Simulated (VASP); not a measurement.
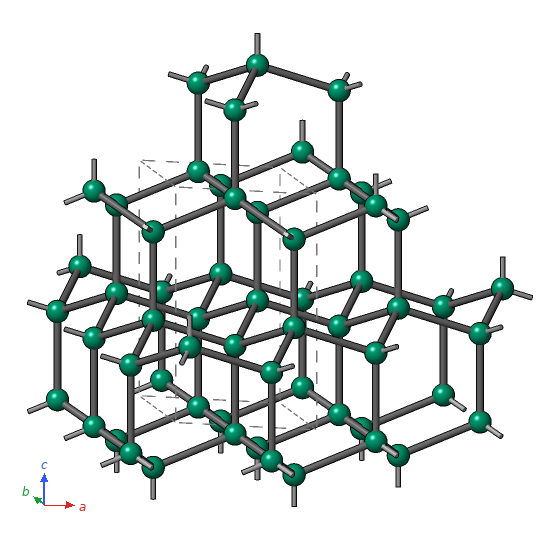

The picture shows a finite piece of the underlying net of a crystal structure, nodes on the atoms' positions. Nodes are coloured by topological kind. Short stubs are edges that leave the cut-out.

**Describe the net.**

A uninodal 4-connected, three-periodic net. It is the lon net, known from lonsdaleite, wurtzite and tridymite.

**Give point symbol and coordination sequence.**

6⁶, sequence 4, 12, 25, 44, 67.

The net was derived as follows. System AlP (space group P6_3mc, No. 186); source of the atomic positions: a cell listed in the Materials Project, as set up for an electronic-structure calculation. Bonds are taken as Al–P below 2.7 Å. Atoms with one bond or none are removed and atoms with two bonds are replaced by edges, until no such atom is left. P and Al are 4-connected nodes.

Run time: the PBE single point behind this (4 atoms in its input) needed 23 s of wall time on one MPI rank of AMD EPYC 9R45 (Zen 5). Command: `mpirun -np 1 vasp_std > vasp.out`. The host was shared, so the time is rough.
